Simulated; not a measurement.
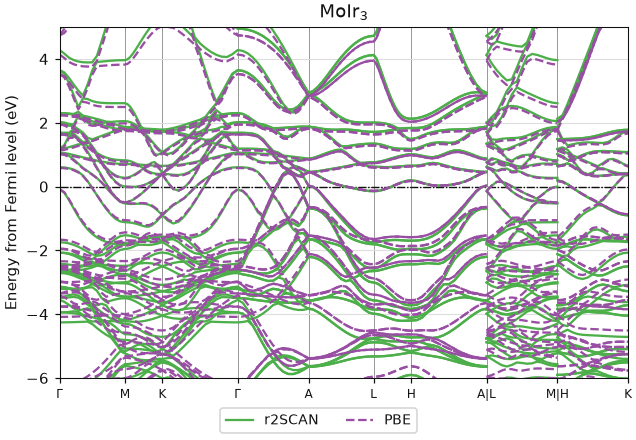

Band structures of MoIr$_{3}$, space group P6_3/mmc, 8 atoms in the cell, by two methods on the same cell. Each is counted from its own Fermi level.

Q: What changes from one method to the other?

A: Both give a metal. The 14 bands that come within 1 eV of the Fermi level differ by 0.06 eV on average and by 0.15 eV at most (between Γ and M).

Settings. r2SCAN: DFT r2SCAN, scalar-relativistic, plane waves, PAW, no spin polarisation, 12×12×8 k mesh, 500 eV cutoff, Gaussian smearing of 0.1 eV. PBE: DFT PBE, scalar-relativistic, plane waves, PAW, no spin polarisation, 12×12×8 k mesh, 420 eV cutoff, Gaussian smearing of 0.1 eV.

Spin-orbit coupling is left out, which matters for Ir.

Timing: of two timed runs behind this, the shorter took 4.3 min of wall time and the longer 6.2 min, on one thread of Intel Xeon Platinum 8259CL (Skylake/Cascade Lake). Shared hosts; development build.
